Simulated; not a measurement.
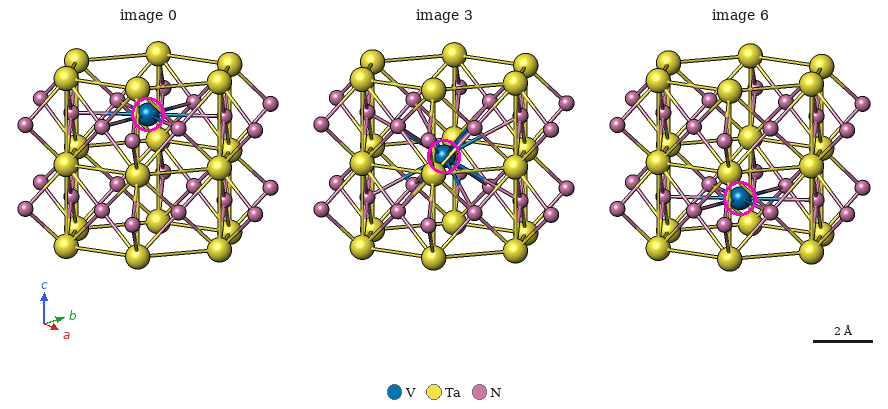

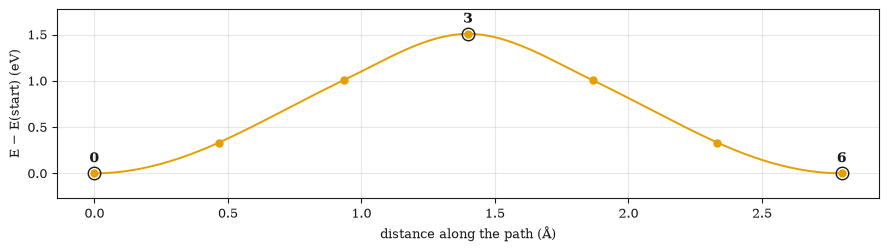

A search for the minimum-energy path of a defect cell of composition Ta4VN6 (11 atoms in the cell) by the nudged elastic band. Images are numbered from 0 (start) to 6 (end). Style: ball-and-stick. Shown: the atoms within 5.1 Å of the middle of the path, slightly off an axis. The moving atom is ringed, with any periodic copies. Bonds to atoms that aren't drawn are left out.

Method: DFT PBE, scalar-relativistic, plane waves, PAW. Settings: plane-wave cutoff 420 eV; k-point mesh 5 × 5 × 4; Gaussian smearing 0.1 eV; spin collinear; 5 movable images; climbing image.

Q: Describe the mechanism and the energy profile.

A: The two ends have the same energy, and the highest point, image 3, lies 1.51 eV above the start. The V atom travels furthest, 2.92 Å from end to end, along −c, on a straight line. At the highest image its nearest neighbour (N) is 3.02 Å away, against 2.63 Å at the start. The band converged in 5 iterations. The largest component of the band force went from 0.72 to 0.012 eV/Å. The climbing image converged on the top of the path. Its curvatures weren't checked.

Limits of the set-up: the periodic images lie only 5.3 Å apart, so the values are limited by the cell's size.

The run took 37 min on 4 threads of Intel(R) Xeon(R) Processor @ 2.50GHz (Skylake/Cascade Lake), with other jobs on the host, peak memory 3.4 GiB.
